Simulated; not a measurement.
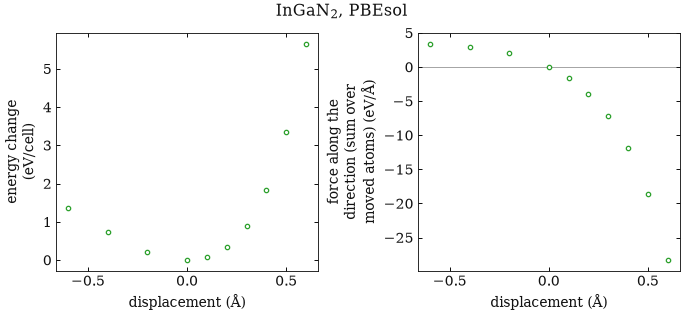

The plot gives the computed energy change and force along the direction (sum over moved atoms) against displacement for InGaN₂, space group P3m1 (No. 156).

Structure:
```yaml
crystal:
  lattice:
    - [3.35356, 0.00000, 0.00000]
    - [-1.67678, 2.90426, 0.00000]
    - [0.00000, 0.00000, 5.49971]
  atoms:
    - { symbol: In, position: [0.00000, 0.00000, 0.99711] }
    - { symbol: Ga, position: [0.66667, 0.33333, 0.49592] }
    - { symbol: N, position: [0.66667, 0.33333, 0.14601] }
    - { symbol: N, position: [0.00000, 0.00000, 0.60256] }
```

Method: one atom of a crystal moved along a line, all else fixed, by plane-wave density functional theory with PAW datasets, free energies less that of the undisturbed cell; scalar-relativistic. Level: PBEsol, no spin polarisation.

```tsv
setting	value
wave cutoff	420 eV
k mesh	12×12×6
occupations	Gaussian
smearing width	0.03 eV
k shift	(0, 0, 0) (mesh steps)
start	relaxed
moved atom	4
direction	(0, 0, 1) (Cartesian unit vector)
```

Is the given structure stable along this path?

Yes: the energy rises on both sides of the starting structure, which is therefore a minimum along this path.

Read off the course of the force along the direction (sum over moved atoms).

It falls from 3.4 eV/Å at displacement −0.6 Å to −28.3 eV/Å at 0.6 Å, and changes sign near 0.0 Å.

Note: gap closes along the scan on a mesh chosen for the insulator; narrow smearing for a metal.

The computed values:

| displacement (Å) | energy change (eV/cell) | force along the direction (sum over moved atoms) (eV/Å) |
| --- | --- | --- |
| −0.6 | 1.36 | 3.4 |
| −0.4 | 0.72 | 2.9 |
| −0.2 | 0.22 | 2.0 |
| 0.0 | 0.00 | 0.0 |
| 0.1 | 0.08 | −1.6 |
| 0.2 | 0.35 | −4.0 |
| 0.3 | 0.90 | −7.2 |
| 0.4 | 1.84 | −11.9 |
| 0.5 | 3.35 | −18.6 |
| 0.6 | 5.66 | −28.3 |

Time and hardware: 10 of the runs behind this (PBEsol single point; inputs of 4 atoms) needed 5.9 to 11 s of wall time each (median 8 s), on one thread of Intel Xeon 6975P-C (Granite Rapids). Launch command: `dft run input.yaml --threads 1 --pin off --max-ram 2560MiB --backend cpu --events-out ev --progress --plain --runs-dir out`. The hosts were shared with other jobs. The program was a development build.
